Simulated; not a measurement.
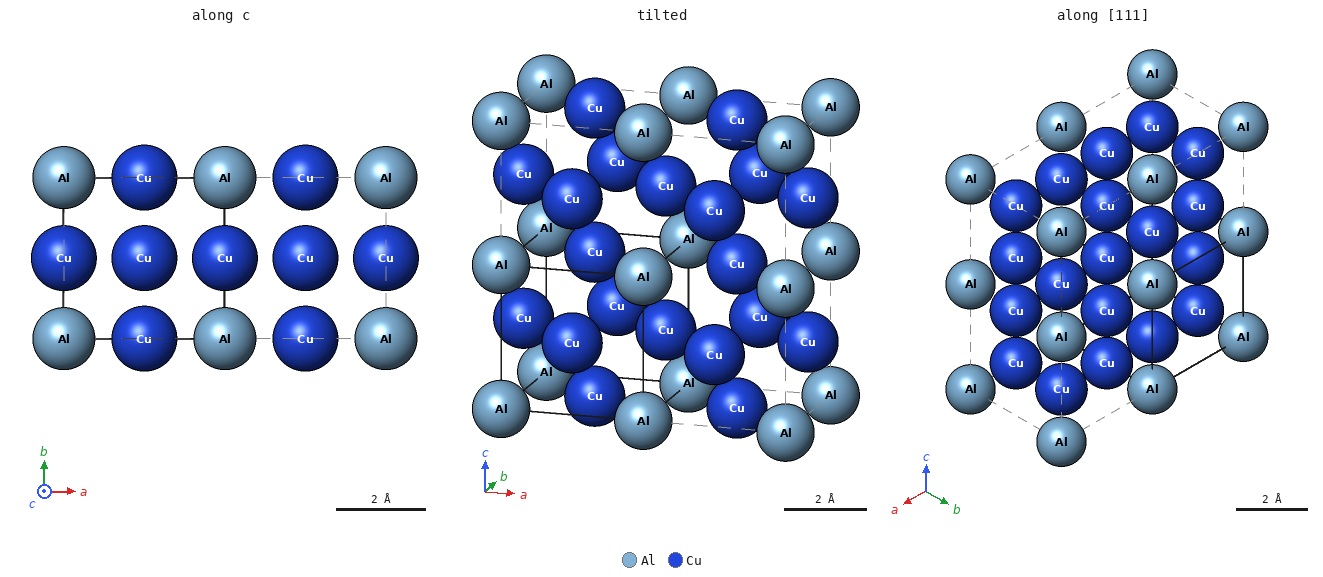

Structure drawing (spheres-only), viewed along the c axis, slightly off an axis and along [111]. The conventional unit cell (solid box) is repeated to 2×1×2 cells.

- Formula: AlCu3.
- Its lattice is primitive cubic, its space group Pm-3m (No. 221).
- Type of structure: Cu₃Au (L1₂) type.
- Atoms per cell: 4 (1 Al, 3 Cu).
- Al is surrounded by twelve Cu in a cuboctahedral arrangement at about 2.6 Å. The neighbours of Cu are eight Cu and four Al in a cuboctahedral arrangement (about 2.6 Å to Cu, 2.6 Å to Al).

It goes back to a structure listed in the Materials Project. Earlier steps of the study, as a rule a relaxation of our own, may have changed the cell and positions, so they can lie some per cent off the listed ones. It went into a calculation with the program.

Time and hardware: the r2SCAN single point behind this (4 atoms in its input) took 27 s (wall time) on one thread of Arm Neoverse V2, with a peak memory of 0.53 GiB. The host was shared, and the program was a development build.
